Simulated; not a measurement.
System: Hf15CoO32 (cell charge −1, with a compensating background) (cell with a defect).

Input

```
crystal:
  lattice:
    - [4.8301248088, 4.8301248088, -6.4194329124]
    - [-4.8301248088, 4.8301248088, 6.4194329124]
    - [4.8301248088, -4.8301248088, 6.4194329124]
  atoms:
    - { symbol: Co, position: [0.5, 0.5, 0.0], spin: 2.0 }
    - { symbol: Hf, position: [0.5, 0.7460727599, 0.2460727599] }
    - { symbol: Hf, position: [0.5, 0.0, 0.5] }
    - { symbol: Hf, position: [0.5, 0.2539272401, 0.7539272401] }
    - { symbol: Hf, position: [0.0, 0.0, 0.0] }
    - { symbol: Hf, position: [0.0, 0.25, 0.25] }
    - { symbol: Hf, position: [0.0, 0.5, 0.5] }
    - { symbol: Hf, position: [0.0, 0.75, 0.75] }
    - { symbol: Hf, position: [0.5, 0.3765169985, 0.3725475448] }
    - { symbol: Hf, position: [0.5, 0.6234830015, 0.6274524552] }
    - { symbol: Hf, position: [0.5, 0.8725475448, 0.8765169985] }
    - { symbol: Hf, position: [0.5, 0.1274524552, 0.1234830015] }
    - { symbol: Hf, position: [-0.0089449131, 0.8697131855, 0.3697131855] }
    - { symbol: Hf, position: [0.0089449131, 0.1302868145, 0.6302868145] }
    - { symbol: Hf, position: [0.0089449131, 0.3786580986, 0.8786580986] }
    - { symbol: Hf, position: [-0.0089449131, 0.6213419014, 0.1213419014] }
    - { symbol: O, position: [0.5, 0.5266241476, 0.2225797079] }
    - { symbol: O, position: [0.5, 0.7773520536, 0.4726099937] }
    - { symbol: O, position: [0.5, 0.0273900063, 0.7226479464] }
    - { symbol: O, position: [0.5, 0.2774202921, 0.9733758524] }
    - { symbol: O, position: [0.9971408197, 0.0261945886, 0.2209258606] }
    - { symbol: O, position: [1.0028591803, 0.2790741394, 0.4738054114] }
    - { symbol: O, position: [1.0028591803, 0.5290537689, 0.7237850408] }
    - { symbol: O, position: [0.9971408197, 0.7762149592, 0.9709462311] }
    - { symbol: O, position: [0.3039589683, 0.1506416339, 0.1533173343] }
    - { symbol: O, position: [0.3041919484, 0.4020959742, 0.4020959742] }
    - { symbol: O, position: [0.3039589683, 0.6533173343, 0.6506416339] }
    - { symbol: O, position: [0.3041919484, 0.9020959742, 0.9020959742] }
    - { symbol: O, position: [0.7927995511, 0.6463997755, 0.1463997755] }
    - { symbol: O, position: [0.8064307766, 0.9055073381, 0.4055073381] }
    - { symbol: O, position: [0.8104134929, 0.1552067465, 0.6552067465] }
    - { symbol: O, position: [0.8064307766, 0.4009234386, 0.9009234386] }
    - { symbol: O, position: [0.6960410317, 0.3466826657, 0.3493583661] }
    - { symbol: O, position: [0.6958080516, 0.5979040258, 0.5979040258] }
    - { symbol: O, position: [0.6960410317, 0.8493583661, 0.8466826657] }
    - { symbol: O, position: [0.6958080516, 0.0979040258, 0.0979040258] }
    - { symbol: O, position: [0.1895865071, 0.8447932535, 0.3447932535] }
    - { symbol: O, position: [0.1935692234, 0.0944926619, 0.5944926619] }
    - { symbol: O, position: [0.2072004489, 0.3536002245, 0.8536002245] }
    - { symbol: O, position: [0.1935692234, 0.5990765614, 0.0990765614] }
    - { symbol: O, position: [0.5, 0.2226479464, 0.5273900063] }
    - { symbol: O, position: [0.5, 0.4733758524, 0.7774202921] }
    - { symbol: O, position: [0.5, 0.7225797079, 0.0266241476] }
    - { symbol: O, position: [0.5, 0.9726099937, 0.2773520536] }
    - { symbol: O, position: [0.9971408197, 0.7209258606, 0.5261945886] }
    - { symbol: O, position: [1.0028591803, 0.9738054114, 0.7790741394] }
    - { symbol: O, position: [1.0028591803, 0.2237850408, 0.0290537689] }
    - { symbol: O, position: [0.9971408197, 0.4709462311, 0.2762149592] }
  host:
    lattice:
      - [4.8301248088, 0.0, 0.0]
      - [0.0, 4.8301248088, 0.0]
      - [0.0, 0.0, 3.2097164562]
    atoms:
      - { symbol: Hf, position: [0.0, 0.0, 0.0] }
      - { symbol: Hf, position: [0.5, 0.5, 0.5] }
      - { symbol: O, position: [0.1949699035, 0.8050300965, 0.5] }
      - { symbol: O, position: [0.3050300965, 0.3050300965, 0.0] }
      - { symbol: O, position: [0.6949699035, 0.6949699035, 0.0] }
      - { symbol: O, position: [0.8050300965, 0.1949699035, 0.5] }
total_charge: -1
basis:
  ecutwfc: 420
  xc_grid: 2
kpoints:
  mp_grid: { grid: [2, 2, 2], shift: [0.5, 0.5, 0.5] }
hamiltonian:
  xc: pbesol
scf:
  occupations: { method: gaussian, width: 0.01 }
output:
  forces: true
  stress: false
  eigenvalues: true
  populations: true
  charged_corrections:
    defect_position: [0.5, 0.5, 0.0]
    epsilon: [[27.3137, 0.0, 0.0], [0.0, 27.3137, 0.0], [0.0, 0.0, 31.239]]
  write_density: true
  write_potential: true
  elf: true
  volumetric_format: npy
magnetization:
  spin_polarized: true
relax:
  adjacent_minimum: "off"
  f_tol: 0.025
  max_steps: 45
```

Command:

```sh
dft run input.yaml --threads 4 --pin off --max-ram 10240MiB --backend cpu --events-out ev --progress --plain --runs-dir out
```

Spin-polarised.

Computed with an electronic-structure code, DFT PBEsol, scalar-relativistic, plane waves, PAW.

> What will maps of the valence pseudo-density, electron localisation function and spin density show?

Co–O (2.09 Å): ρ at the midpoint is about 0.49 e/Å³; the ELF peaks at about 0.80 in the valence shell of O, 0.6 Å from its nucleus, and is about 0.15 at the midpoint (no shared electron pair shows on this line).
Hf–O (2.08 Å): ρ at the midpoint is about 0.77 e/Å³; the ELF peaks at about 0.85 in the valence shell of O, 0.6 Å from its nucleus, and drops to about 0.20 between the two atoms; no localised pair shows between them.
The largest spin moments sit on Co: +2.9 μB in one cell of 48 atoms, with smaller moments on other sites: O (up to +0.14 μB): a single local moment. The cell of the calculation (48 atoms) carries 4.0 μB of net spin moment.

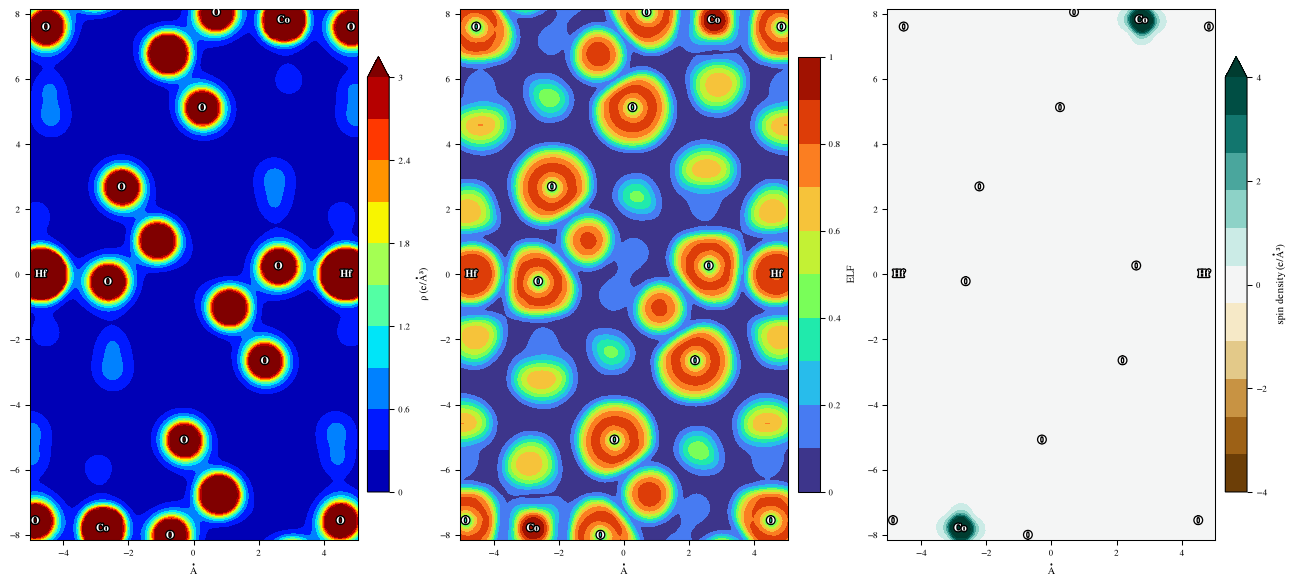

Computed valence pseudo-density, electron localisation function and spin density on the (110) plane of the calculation cell, in this order. Atoms just off the plane (Hf, 0.5 Å away and O, 0.8 Å away) can leave unmarked features too.

The density is the valence pseudo-density of a PAW calculation; it isn't the true density close to the nuclei.

Run time: the PBEsol relaxation behind this (48 atoms in its input) took 1.8 min of wall time on 4 threads of AMD EPYC 7B13 (Zen 3), with a peak memory of 3.9 GiB. The machine was shared, and the program was a development build.
